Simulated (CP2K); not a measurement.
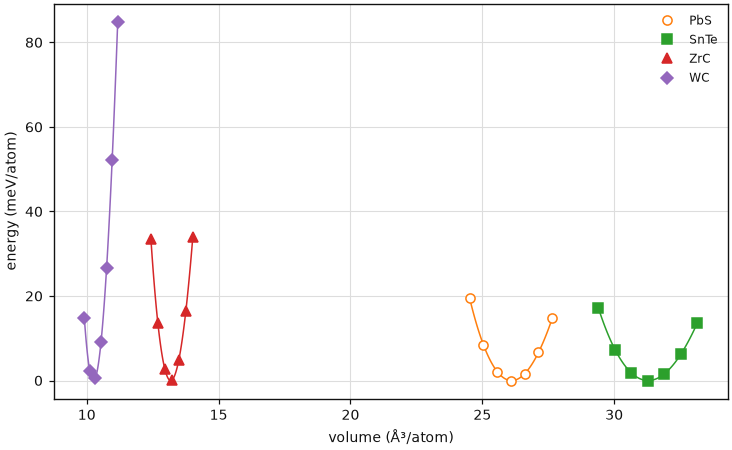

The picture above shows the energy against volume, with one curve for each compound, for PbS, SnTe, WC and ZrC (all in space group Fm-3m (No. 225)).

Computed with CP2K 2026.2: DFT in Gaussian orbitals with a plane-wave density, no spin polarisation; energies at scaled volumes of the given cell, shape and fractions fixed, counted from the fit's minimum, third-order Birch-Murnaghan fit. Level: r2SCAN.

occupations Fermi–Dirac; potentials GTH SCAN with UZH TZVP basis.

Settings that differ: PbS: density cutoff 9180 eV, k mesh 8×8×8, smearing width 0.01 eV; SnTe: density cutoff 9180 eV, k mesh 7×7×7, smearing width 0.05 eV; ZrC: density cutoff 9520 eV, k mesh 10×10×10, smearing width 0.1 eV; WC: density cutoff 9180 eV, k mesh 10×10×10, smearing width 0.05 eV.

The numbers behind the figure:

PbS:
```json
{"volume (Å³/atom)": "24.52", "energy (meV/atom)": "19.42"}
{"volume (Å³/atom)": "25.04", "energy (meV/atom)": "8.45"}
{"volume (Å³/atom)": "25.56", "energy (meV/atom)": "2.13"}
{"volume (Å³/atom)": "26.09", "energy (meV/atom)": "0.00"}
{"volume (Å³/atom)": "26.61", "energy (meV/atom)": "1.64"}
{"volume (Å³/atom)": "27.13", "energy (meV/atom)": "6.66"}
{"volume (Å³/atom)": "27.65", "energy (meV/atom)": "14.71"}
```

SnTe:
```json
{"volume (Å³/atom)": "29.40", "energy (meV/atom)": "17.10"}
{"volume (Å³/atom)": "30.03", "energy (meV/atom)": "7.34"}
{"volume (Å³/atom)": "30.66", "energy (meV/atom)": "1.78"}
{"volume (Å³/atom)": "31.28", "energy (meV/atom)": "0.00"}
{"volume (Å³/atom)": "31.91", "energy (meV/atom)": "1.62"}
{"volume (Å³/atom)": "32.53", "energy (meV/atom)": "6.29"}
{"volume (Å³/atom)": "33.16", "energy (meV/atom)": "13.72"}
```

ZrC:
```json
{"volume (Å³/atom)": "12.43", "energy (meV/atom)": "33.44"}
{"volume (Å³/atom)": "12.70", "energy (meV/atom)": "13.52"}
{"volume (Å³/atom)": "12.96", "energy (meV/atom)": "2.70"}
{"volume (Å³/atom)": "13.23", "energy (meV/atom)": "0.09"}
{"volume (Å³/atom)": "13.49", "energy (meV/atom)": "4.90"}
{"volume (Å³/atom)": "13.76", "energy (meV/atom)": "16.43"}
{"volume (Å³/atom)": "14.02", "energy (meV/atom)": "33.91"}
```

WC:
```json
{"volume (Å³/atom)": "9.91", "energy (meV/atom)": "14.81"}
{"volume (Å³/atom)": "10.12", "energy (meV/atom)": "2.22"}
{"volume (Å³/atom)": "10.33", "energy (meV/atom)": "0.63"}
{"volume (Å³/atom)": "10.54", "energy (meV/atom)": "9.14"}
{"volume (Å³/atom)": "10.75", "energy (meV/atom)": "26.61"}
{"volume (Å³/atom)": "10.96", "energy (meV/atom)": "52.14"}
{"volume (Å³/atom)": "11.17", "energy (meV/atom)": "84.88"}
```

Note: spin-orbit coupling left out, heavy elements (PbS).

Time and hardware: 4 timed runs behind this (r2SCAN equation of state; inputs of 2 atoms) needed 2.3 to 38 min of wall time each, on one thread of various AMD EPYC and Intel Xeon processors. The hosts were shared, so the times are rough.
